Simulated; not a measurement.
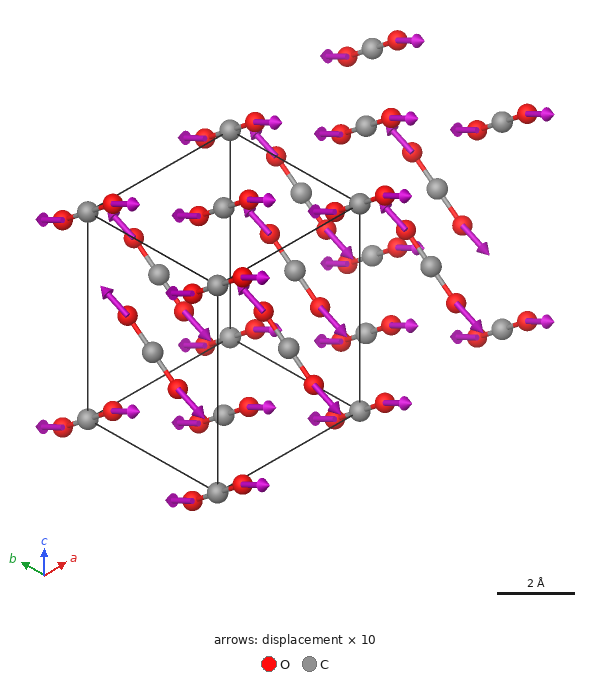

A relaxation of a crystal of CO$_{2}$ (set up in Cmce). The starting structure is drawn; purple arrows show the displacements (the part carried along by the change of the cell is left out), magnified 10 times.

Style: ball-and-stick. Shown: the conventional cell (2 times the calculation's cell), repeated 2 × 1 × 1 with one cell outlined, from a free direction. Lengths and directions refer to the drawn axes.

The run lets cell and atoms move.

The calculation used Kohn-Sham DFT of a periodic cell, PBEsol, built-in PAW.

Input file:
```yaml
crystal:
  lattice:
    - [2.63591123, -2.38737812, 0.0]
    - [2.63591123, 2.38737812, 0.0]
    - [0.0, 0.0, 6.58717491]
  atoms:
    - { symbol: O, position: [0.30650857, 0.69349143, 0.60815661] }
    - { symbol: O, position: [0.69349143, 0.30650857, 0.39184339] }
    - { symbol: O, position: [0.19349143, 0.80650857, 0.10815661] }
    - { symbol: O, position: [0.80650857, 0.19349143, 0.89184339] }
    - { symbol: C, position: [0.5, 0.5, 0.5] }
    - { symbol: C, position: [0.0, 0.0, 0.0] }
hamiltonian:
  xc: pbesol
  pseudopotentials: { kind: paw }
kpoints:
  mp_grid: { grid: [8, 8, 4] }
scf:
  occupations: { method: fermi_dirac, width: 0.05 }
output:
  forces: true
  stress: true
  eigenvalues: true
relax:
  f_tol: 0.01
  max_steps: 40
  cell: { stress_tol: 0.05, p_target: 10.0 }
```

Command:
```bash
dft run input.yaml --threads 2 --pin off --max-ram 5632MiB --backend cpu --events-out ev --progress --plain --runs-dir out
```

Which element moves most?

Oxygen: up to 0.11 Å, against 0.00 Å for carbon.

What did the optimiser do to the structure, and how much energy did it gain?

Over 9 accepted moves (12 points after the start) the energy rises by 0.582 eV per cell of the calculation. With the target pressure of 10 GPa, the enthalpy E + pV changes by −0.832 eV per cell of the calculation. Largest force component: 0.032 eV/Å at the start, 0.0013 eV/Å at the end. The pressure goes from 0.98 to 9.99 GPa. At 3 points the geometry stayed and the basis and grid were re-selected for the new cell (energy shift of 34.6 meV per cell of the calculation at most each time). The largest moves relative to the cell, 0.11 Å, are those of O atoms. C stays in place. Cell: a 5.272 → 4.684 Å (−11.1 %), b 4.775 → 4.298 Å (−10.0 %), c 6.587 → 5.986 Å (−9.1 %). Volume −27.3 %. Among the contacts that change: C–O 1.167 → 1.162 Å. The space group stays Cmce (No. 64).

Limits of the set-up: without a dispersion correction the spacing of layers or molecules that only dispersion holds together is unreliable.

Time and hardware: the PBEsol cell relaxation behind this (6 atoms in its input) took 31 s of wall time on 2 threads of Intel Xeon Platinum 8259CL (Skylake/Cascade Lake), with a peak memory of 0.46 GiB. The host was shared with other jobs. The program was a development build.
